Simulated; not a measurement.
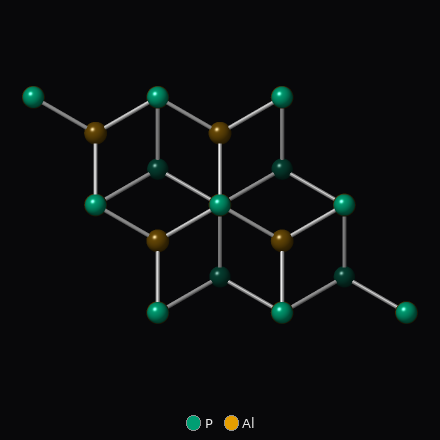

The system is Mg on an AlP(111) slab cut from the F-43m phase, its upper half relaxed before the scan (16 atoms of substrate and one adsorbate in a 2 × 2 cell); the picture shows it without the atoms that are moved over the map. Mg is moved over the surface cell; relaxed at each place: the height of the adsorbate's atoms; substrate rigid; the origin of the map has the adsorbate above P9. Places are given modulo a cell vector. The map is drawn in real space over the plane of the surface. The scan uses a 6 × 6 grid; 10 points were computed and 26 follow by symmetry. Places are given in fractions of the 1 × 1 surface cell. Energies are in eV, from the lowest grid point. Method: DFT LDA, scalar-relativistic, plane waves, PAW. Settings: cutoff 420 eV, k-mesh 6×6×1, gaussian smearing 0.05 eV, no spin polarisation.

Range: position of Mg17 along the first surface vector from 0.000 to 0.833; position of Mg17 along the second surface vector from 0.000 to 0.833.

### What landscape does the calculation give?

The lowest grid point is at a threefold hollow, (4/6, 2/6) of the cell vectors. The highest grid point, the top site over a surface P atom, (0/6, 0/6) of the cell vectors, lies 0.560 eV above the lowest. On the interpolated surface the easiest way out of the lowest well to its copy in the next cell or period passes a barrier of about 0.35 eV. At the lowest point the adsorbate has 3 P at 2.71 Å as nearest neighbours, at the highest 1 P at 2.90 Å. Its relaxed height above the top atom is 1.55 Å at the lowest and 2.90 Å at the highest point.

| second ↓, first → | 0/6 | 1/6 | 2/6 | 3/6 | 4/6 | 5/6 |
| --- | --- | --- | --- | --- | --- | --- |
| 5/6 | 0.525 | 0.463 | 0.362 | 0.362 | 0.463 | 0.525 |
| 4/6 | 0.409 | 0.362 | 0.347 | 0.362 | 0.409 | 0.434 |
| 3/6 | 0.297 | 0.362 | 0.362 | 0.297 | 0.232 | 0.232 |
| 2/6 | 0.409 | 0.463 | 0.409 | 0.232 | 0.000 | 0.232 |
| 1/6 | 0.525 | 0.525 | 0.434 | 0.232 | 0.232 | 0.434 |
| 0/6 | 0.560 | 0.525 | 0.409 | 0.297 | 0.409 | 0.525 |

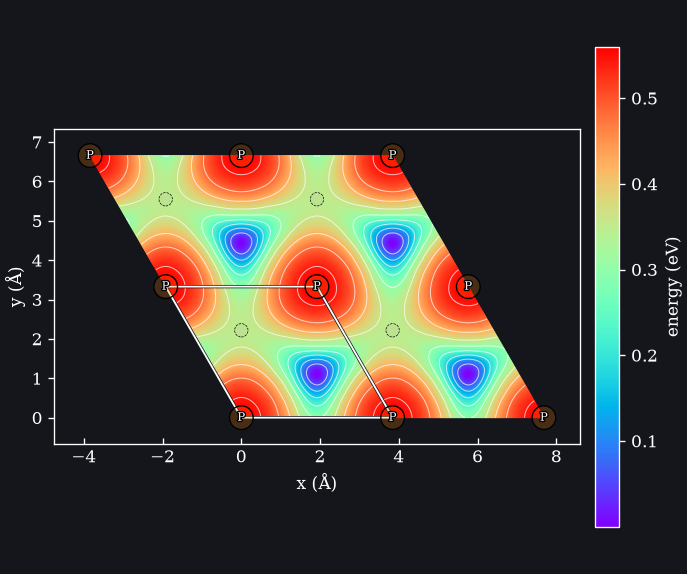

Drawn: a smooth colour map with a few white contour lines, labelled circles for the atoms of the top layer and small ones for the second layer, the outline of one cell of the 2 × 2 shown. Between grid points the surface is interpolated.

Time for the 10 points that were run: 13 min on 1 thread of AMD EPYC 9R45 96-Core Processor (Zen 5), with other jobs on the host.

PAW datasets: the set soft_1.
